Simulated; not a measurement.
**VSi31 (cell with a defect): density, localisation and related maps**

The calculation's input:

```
crystal:
  lattice:
    - [5.4338341026, 5.4338341026, -5.4338341026]
    - [-5.4338341026, -5.4338341026, -5.4338341026]
    - [-5.4338341026, 5.4338341026, 5.4338341026]
  atoms:
    - { symbol: V, position: [0.2499057687, 0.5004557093, 0.0006532547], spin: 3.0 }
    - { symbol: Si, position: [0.5001164815, 0.2486732486, 0.0003967013] }
    - { symbol: Si, position: [0.7496869273, 0.0004136056, 0.00053932] }
    - { symbol: Si, position: [0.7499252289, 0.5001929098, 0.5002166566] }
    - { symbol: Si, position: [-0.0017284694, 0.5000496625, 0.2510033641] }
    - { symbol: Si, position: [0.2496211312, 0.2481844596, 0.251020626] }
    - { symbol: Si, position: [0.5011344828, 0.0023264389, 0.2517228642] }
    - { symbol: Si, position: [0.7516159733, 0.7512541912, 0.2514131763] }
    - { symbol: Si, position: [-0.0018767856, 0.7506316394, 0.000433328] }
    - { symbol: Si, position: [0.5006282656, 0.5000227536, 0.7484188215] }
    - { symbol: Si, position: [0.7474103422, 0.2492319485, 0.7494041496] }
    - { symbol: Si, position: [-0.0006106682, 0.2497166851, 0.4986693804] }
    - { symbol: Si, position: [0.2496175948, 1.25954e-05, 0.5004971661] }
    - { symbol: Si, position: [0.5011482634, 0.7515744908, 0.5020992694] }
    - { symbol: Si, position: [-0.0011616538, -0.002465989, 0.7493909416] }
    - { symbol: Si, position: [0.2497557302, 0.7507107738, 0.7488055194] }
    - { symbol: Si, position: [0.2496335282, 0.7562233882, 0.0003025412] }
    - { symbol: Si, position: [0.5053098108, 0.4999176096, -0.0002771636] }
    - { symbol: Si, position: [0.7500166456, 0.2497545567, 0.000233844] }
    - { symbol: Si, position: [0.7490920412, 0.7487740371, 0.4994465745] }
    - { symbol: Si, position: [0.0008363265, 0.7506764389, 0.2511178956] }
    - { symbol: Si, position: [0.2494667306, 0.4995527353, 0.2561137186] }
    - { symbol: Si, position: [0.5004606017, 0.2513819515, 0.2511340453] }
    - { symbol: Si, position: [0.7493655865, -0.000337513, 0.2495969552] }
    - { symbol: Si, position: [-0.0011653386, 0.0003653327, 0.0001219639] }
    - { symbol: Si, position: [0.5004028579, 0.7507148814, 0.7512703696] }
    - { symbol: Si, position: [0.7504183644, 0.4999755077, 0.7494037588] }
    - { symbol: Si, position: [-0.0007607856, 0.5001153795, 0.500829004] }
    - { symbol: Si, position: [0.2497316493, 0.2492831145, 0.500890098] }
    - { symbol: Si, position: [0.4983149887, -0.0004087483, 0.4995778124] }
    - { symbol: Si, position: [-0.0060176934, 0.2441533914, 0.7449406083] }
    - { symbol: Si, position: [0.2497123925, 0.0005440023, 0.7498195418] }
  host:
    lattice:
      - [0.0, 2.7169170513, 2.7169170513]
      - [2.7169170513, 0.0, 2.7169170513]
      - [2.7169170513, 2.7169170513, 0.0]
    atoms:
      - { symbol: Si, position: [0.25, 0.25, 0.25] }
      - { symbol: Si, position: [0.0, 0.0, 0.0] }
basis:
  ecutwfc: 420
  xc_grid: 2
kpoints:
  mp_grid: { grid: [3, 3, 3], shift: [0.0, 0.0, 0.0] }
hamiltonian:
  xc: pbesol
scf:
  occupations: { method: gaussian, width: 0.02 }
output:
  forces: true
  stress: false
  eigenvalues: true
  populations: true
  charged_corrections:
    defect_position: [0.25, 0.5, 0.0]
    epsilon: [[13.2922, 0.0, 0.0], [0.0, 13.2922, 0.0], [0.0, 0.0, 13.2922]]
  write_density: true
  write_potential: true
  elf: true
  volumetric_format: npy
magnetization:
  spin_polarized: true
relax:
  adjacent_minimum: "off"
  f_tol: 0.025
  max_steps: 45
```

Command:

```sh
dft run input.yaml --threads 4 --pin off --max-ram 10240MiB --backend cpu --events-out ev --progress --plain --runs-dir out
```

Spin-polarised.

The calculation used an electronic-structure code, DFT PBEsol, scalar-relativistic, plane waves, PAW.

The density is the valence pseudo-density of a PAW calculation; it isn't the true density close to the nuclei.

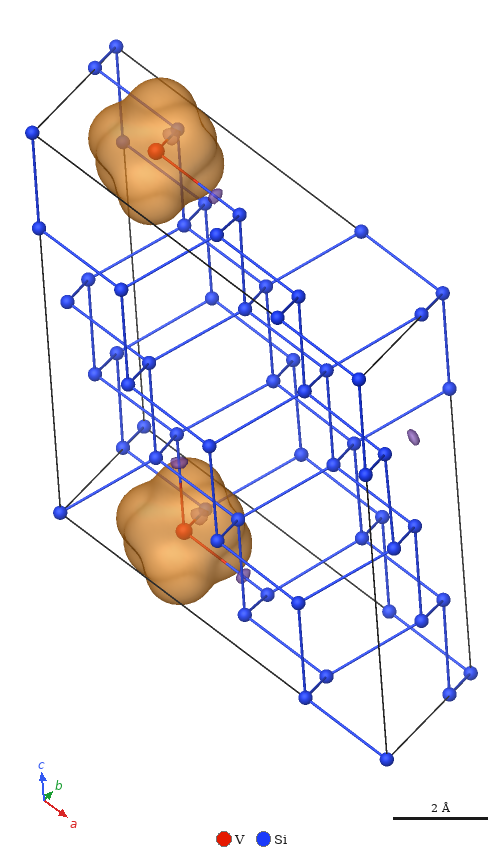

Figure 1. Isosurfaces of the magnetisation density (up minus down) at +0.015 (orange) and −0.015 e/Å³ (purple), seen slightly off an axis. Sticks mark near contacts.

Question: Where is the spin, and how is it ordered?

Answer: The largest spin moments sit on V: +1.0 μB in one cell of 32 atoms: a single local moment. The cell of the calculation (32 atoms) carries 1.0 μB of net spin moment.

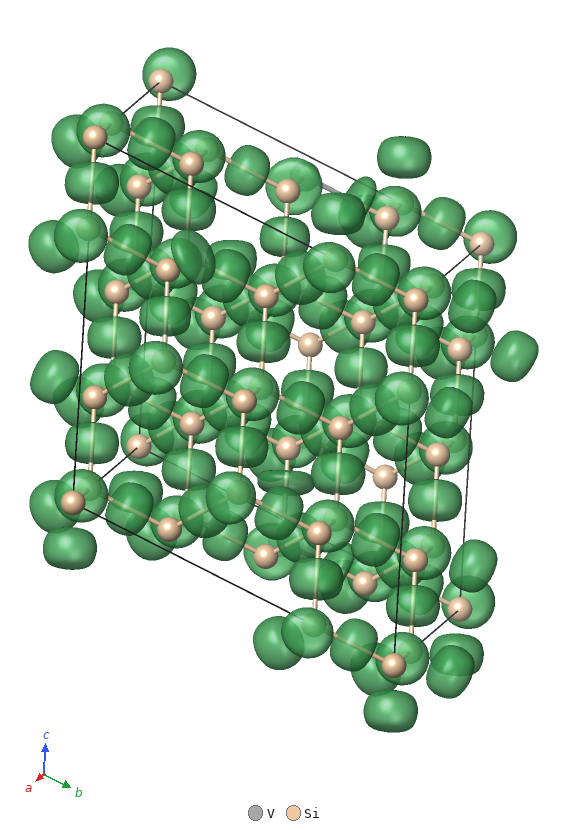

Figure 2. Isosurface of the electron localisation function at 0.8 (green), seen slightly off an axis. Core shells and regions of very low density are left out. Sticks mark near contacts.

Question: What do the ELF domains correspond to?

Answer: The ELF exceeds this value in 60 regions between bonded Si–Si atoms and four lobes of the valence shell of Si pointing towards V (polar bonds), counted in one cell of 32 atoms. Any copies at cell faces, edges or corners count once. Along the contacts the grid gives the following. Si–Si (2.34 Å): the ELF peaks at about 0.95 between the atoms. V–Si (2.41 Å): the ELF peaks at about 0.95 between the atoms.

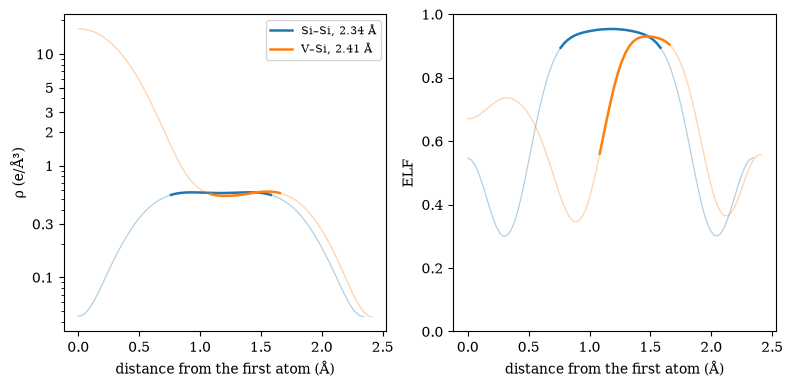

Figure 3. Valence pseudo-density and ELF along straight lines between neighbouring atoms. Thin, pale parts lie inside the atomic spheres.

Question: What can be read from the curves?

Answer: Si–Si (2.34 Å): the density is about 0.57 e/Å³ at the midpoint; the ELF peaks at about 0.95 between the atoms.
V–Si (2.41 Å): ρ is about 0.54 e/Å³ halfway; the ELF peaks at about 0.95 between the atoms.

Question: Does the calculation make it a metal, or give it a gap?

Answer: It is metallic or semimetallic at this level of theory: no gap opens.

Timing: the PBEsol relaxation behind this (32 atoms in its input) took 2.1 min of wall time on 4 threads of virtual AMD Turin (Zen 5), with a peak memory of 2.6 GiB. The machine was shared, and the program was a development build.
